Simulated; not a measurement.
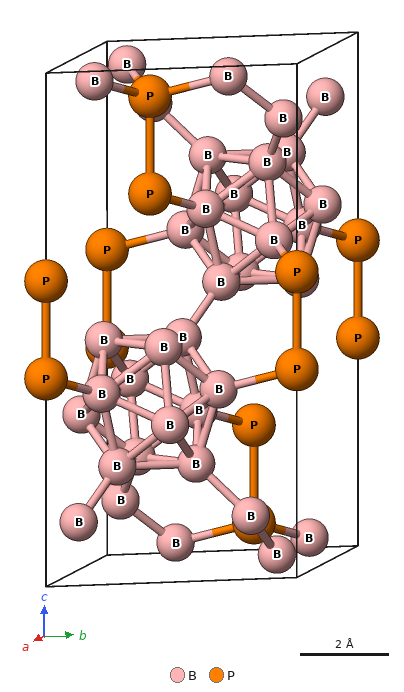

Reference structure: a crystal of B6P (set up in R-3m). The picture is a ball-and-stick view of the conventional cell (3 times the calculation's cell), seen slightly off an axis. Lengths and directions refer to the drawn axes.

All numbers below come from DFT r2SCAN, scalar-relativistic, plane waves, PAW. Set-up: plane-wave cutoff 500 eV; k-point mesh 6 × 6 × 6; occupations gaussian; smearing width 0.02 eV; no spin polarisation.

The variant: The volume is changed by −12.0 %. The cell's shape and the atoms are relaxed at that volume.

Input file:
```yaml
crystal:
  lattice:
    - [2.8729293957, 1.6586865599, 3.7581484986]
    - [-2.8729293957, 1.6586865599, 3.7581484986]
    - [0.0, -3.3173731199, 3.7581484986]
  atoms:
    - { symbol: B, position: [0.1844198926, 0.7162776812, 0.1844198926] }
    - { symbol: B, position: [0.1844198926, 0.1844198926, 0.7162776812] }
    - { symbol: B, position: [0.7162776812, 0.1844198926, 0.1844198926] }
    - { symbol: B, position: [0.2837223188, 0.8155801074, 0.8155801074] }
    - { symbol: B, position: [0.8155801074, 0.2837223188, 0.8155801074] }
    - { symbol: B, position: [0.8155801074, 0.8155801074, 0.2837223188] }
    - { symbol: B, position: [0.0147145577, 0.3266971287, 0.0147145577] }
    - { symbol: B, position: [0.0147145577, 0.0147145577, 0.3266971287] }
    - { symbol: B, position: [0.3266971287, 0.0147145577, 0.0147145577] }
    - { symbol: B, position: [0.6733028713, 0.9852854423, 0.9852854423] }
    - { symbol: B, position: [0.9852854423, 0.6733028713, 0.9852854423] }
    - { symbol: B, position: [0.9852854423, 0.9852854423, 0.6733028713] }
    - { symbol: P, position: [0.4049086722, 0.4049086722, 0.4049086722] }
    - { symbol: P, position: [0.5950913278, 0.5950913278, 0.5950913278] }
basis:
  ecutwfc: 500
kpoints:
  mp_grid: { grid: [6, 6, 6] }
hamiltonian:
  xc: r2scan
scf:
  occupations: { method: gaussian, width: 0.02 }
output:
  forces: true
  stress: true
  eigenvalues: true
  write_density: true
  write_potential: true
  elf: true
  volumetric_format: npy
relax:
  adjacent_minimum: "off"
  f_tol: 0.01
  max_steps: 30
  cell: { stress_tol: 0.1, fix: [volume] }
```

Command:
```bash
dft run input.yaml --threads 4 --pin off --max-ram 10240MiB --backend cpu --events-out ev --progress --plain --runs-dir out
```

> Predict the response.

The drawn cell changes as follows: a = b 5.980 → 5.753 Å (−3.8 %), c 11.829 → 11.247 Å (−4.9 %); the volume changes by −12.0 %. The largest moves relative to the cell, 0.023 Å, are those of B7, B8, B9, B10, B11 and B12. B8 goes along [1 2 2]. By element the largest moves are B 0.023 Å, P 0.005 Å. Near-neighbour distances before and after: P–P 2.244 → 2.143 Å, B–B 1.742 → 1.647 to 1.682 Å, B–B 1.876 → 1.790 Å, B–P 1.912 → 1.830 Å. The space group stays R-3m (No. 166). The energy rises by 98.3 meV per atom. Pressure: 0.0 GPa before, 33.2 GPa after.

The changed structure in the same view:

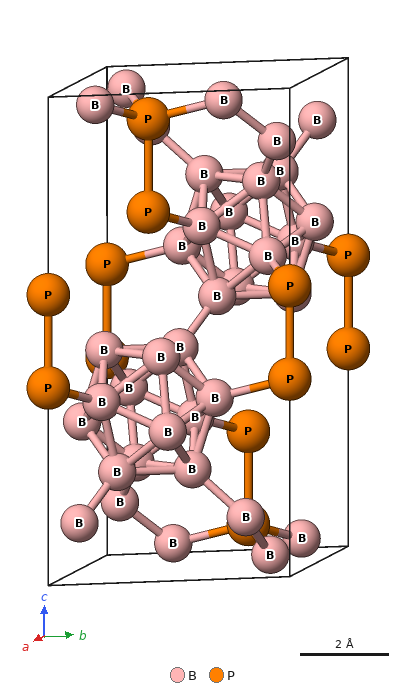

Wall time of the runs with 14 atoms in the input: r2SCAN fixed-volume relaxation, 23 s; r2SCAN cell relaxation, 30 s. They ran on 4 threads of Intel Xeon at 2.7 GHz. Each time covers all that its run computed. The hosts were shared with other jobs. The program was a development build.
